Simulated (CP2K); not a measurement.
**A series of single points on Pt**

System: Pt (P6₃/mmc, 2 atoms in the cell).
Method: Kohn-Sham DFT of a periodic cell, PBEsol, GTH-PBE with UZH-TZVP basis, no spin polarisation (CP2K 2026.2).

The 6 runs differ only in the geometry, by an even scaling of the cell at fixed fractional positions. The structure derives from a Materials Project entry.

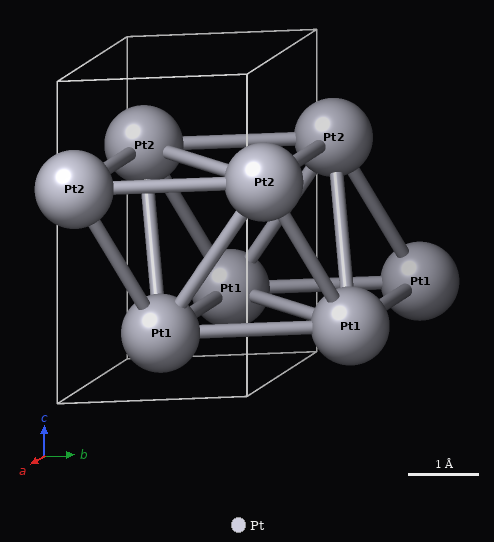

Figure 1. The structure of run 4 (ball-and-stick view of the cell of the calculation, repeated 2 × 2 × 1, seen slightly off an axis; atoms are numbered from 1 in the order of the input). An atom can appear more than once, as a periodic image.

## Input of run 4
```
&GLOBAL
  PROJECT pt_eos
  RUN_TYPE ENERGY_FORCE
  PRINT_LEVEL LOW
&END GLOBAL
&FORCE_EVAL
  METHOD QS
  STRESS_TENSOR ANALYTICAL
  &DFT
    BASIS_SET_FILE_NAME BASIS_MOLOPT_UZH
    POTENTIAL_FILE_NAME POTENTIAL_UZH
    WFN_RESTART_FILE_NAME previous-RESTART.kp
    &MGRID
      CUTOFF 450
      REL_CUTOFF 60
      NGRIDS 4
    &END MGRID
    &QS
      METHOD GPW
      EPS_DEFAULT 1.0E-10
    &END QS
    &KPOINTS
      SCHEME MONKHORST-PACK 11 11 6
      GAMMA_CENTERED T
      SYMMETRY T
      SYMMETRY_BACKEND SPGLIB
    &END KPOINTS
    &SCF
      SCF_GUESS RESTART
      EPS_SCF 1.0E-6
      MAX_SCF 100
      ADDED_MOS 16
      CHOLESKY OFF
      EPS_EIGVAL 1.0E-7
      &DIAGONALIZATION ON
        ALGORITHM STANDARD
      &END DIAGONALIZATION
      &MIXING ON
        METHOD BROYDEN_MIXING
        ALPHA 0.4
        BETA 1.5
        NBUFFER 8
      &END MIXING
      &SMEAR ON
        METHOD FERMI_DIRAC
        ELECTRONIC_TEMPERATURE 580.23
      &END SMEAR
    &END SCF
    &XC
      &XC_FUNCTIONAL
        &GGA_X_PBE_SOL
        &END GGA_X_PBE_SOL
        &GGA_C_PBE_SOL
        &END GGA_C_PBE_SOL
      &END XC_FUNCTIONAL
    &END XC
    &PRINT
      &KPOINTS ON
      &END KPOINTS
      &MULLIKEN ON
      &END MULLIKEN
      &MO ON
        ENERGIES T
        OCCUPATION_NUMBERS T
        &EACH
          QS_SCF 0
        &END EACH
        ADD_LAST NUMERIC
      &END MO
    &END PRINT
  &END DFT
  &SUBSYS
    &CELL
      A 2.7789487024 0.0000000000 0.0000000000
      B -1.3894743512 2.4066401720 0.0000000000
      C 0.0000000000 0.0000000000 4.8238709117
      PERIODIC XYZ
    &END CELL
    &COORD
      Pt  -0.0000000001 1.6044267814 1.2059677279
      Pt  1.3894743513 0.8022133906 3.6179031838
    &END COORD
    &KIND Pt
      BASIS_SET TZVP-MOLOPT-PBE-GTH-q18
      POTENTIAL GTH-PBE-q18
    &END KIND
    &PRINT
      &ATOMIC_COORDINATES ON
      &END ATOMIC_COORDINATES
      &CELL ON
      &END CELL
    &END PRINT
  &END SUBSYS
  &PRINT
    &FORCES ON
    &END FORCES
    &STRESS_TENSOR ON
    &END STRESS_TENSOR
  &END PRINT
&END FORCE_EVAL
```

Command:
```bash
OMP_NUM_THREADS=1 cp2k.psmp -i pt_eos.inp -o pt_eos.out
```

Lattice vectors (Å) and fractional positions of run 4:
```
   2.778949    0.000000    0.000000
  -1.389474    2.406640    0.000000
   0.000000    0.000000    4.823871
Pt  0.333333  0.666667  0.250000
Pt  0.666667  0.333333  0.750000
```

Run 3 differs from it as follows:
```diff
-      A 2.7789487024 0.0000000000 0.0000000000
-      B -1.3894743512 2.4066401720 0.0000000000
-      C 0.0000000000 0.0000000000 4.8238709117
+      A 2.7421371004 0.0000000000 0.0000000000
+      B -1.3710685502 2.3747603895 0.0000000000
+      C 0.0000000000 0.0000000000 4.7599710578
-      Pt  -0.0000000001 1.6044267814 1.2059677279
-      Pt  1.3894743513 0.8022133906 3.6179031838
+      Pt  -0.0000000001 1.5831735931 1.1899927644
+      Pt  1.3710685503 0.7915867964 3.5699782933
```

## Results, with one run withheld

```tsv
run	volume per atom (Å³)	free energy per atom, from the lowest run given (meV)	pressure (GPa)
1	14.866	6.28	6.45
2	15.182	0.00	0.04
3	15.498	?	?
4	16.131	46.45	−14.73
5	16.447	79.29	−18.45
6	16.763	118.99	−21.69
```

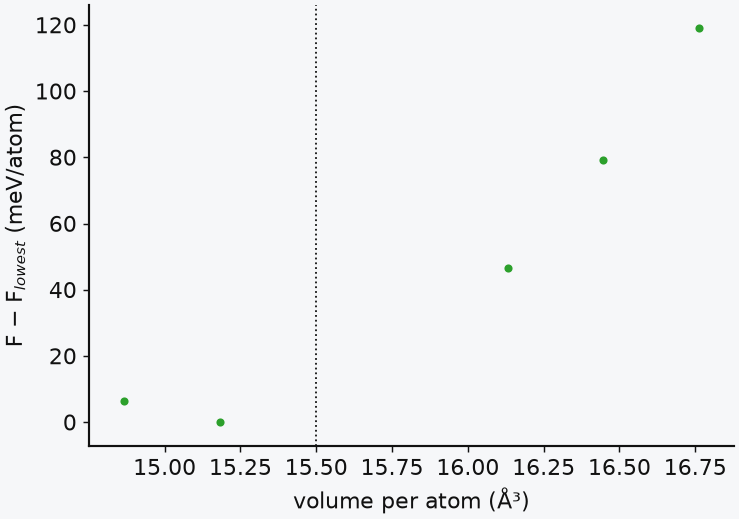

Figure 2. Free energy per atom of the runs given; the dotted line marks run 3.

What should run 3 give?

A cubic polynomial in V^(−2/3) (the Birch–Murnaghan form), fitted to the 5 runs given, misses them by under 0.01 meV per atom. With x = V^(−2/3) − 0.15849 Å⁻², it reads F = 23.762 − 10252 x + 1.0823e+06 x² + 5.0953e+06 x³ (meV per atom). At run 3 it gives 5.55 meV per atom, and the run itself gives 5.57. The slope of the fit gives a pressure −dF/dV of −5.55 GPa there, and the run prints −5.56 GPa. The fit has its minimum at 15.185 Å³ per atom, where V d²F/dV² gives 287 GPa. Cell shape and fractional positions are held, so this is the stiffness under even scaling; the relaxed bulk modulus wasn't computed.

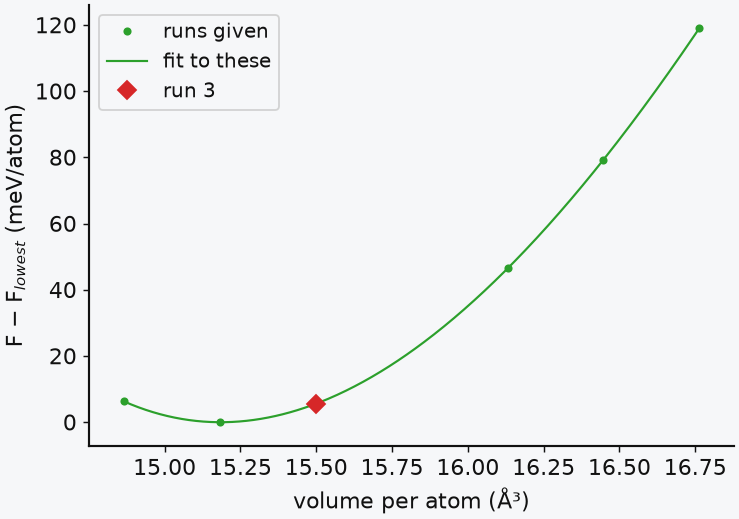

Figure 3. The fit and the withheld run.

## Some lines of the output (run 3)
```
[...]
 CELL| Volume [angstrom^3]:                                            30.996544
 CELL_REF| Volume [angstrom^3]:                                        30.996544
                        Smear method:                                FERMI_DIRAC
  Step     Update method      Time    Convergence         Total energy    Change
  Fermi energy:                                                 0.56402002665070
  Total energy:                                              -240.17913940188703
  Total energy (extrapolated to T->0):                       -240.17848606251923
 MO| E(Fermi):            0.564020 a.u.         15.347765 eV
```

Notes: Spin–orbit coupling is left out, which matters for Pt.

Time and hardware: 6 timed runs behind this (PBEsol single point; inputs of 2 atoms) took 37 to 41 s of wall time each (median 40 s), on one thread of AMD EPYC 9R45 (Zen 5). The hosts were shared with other jobs, which can slow a run.
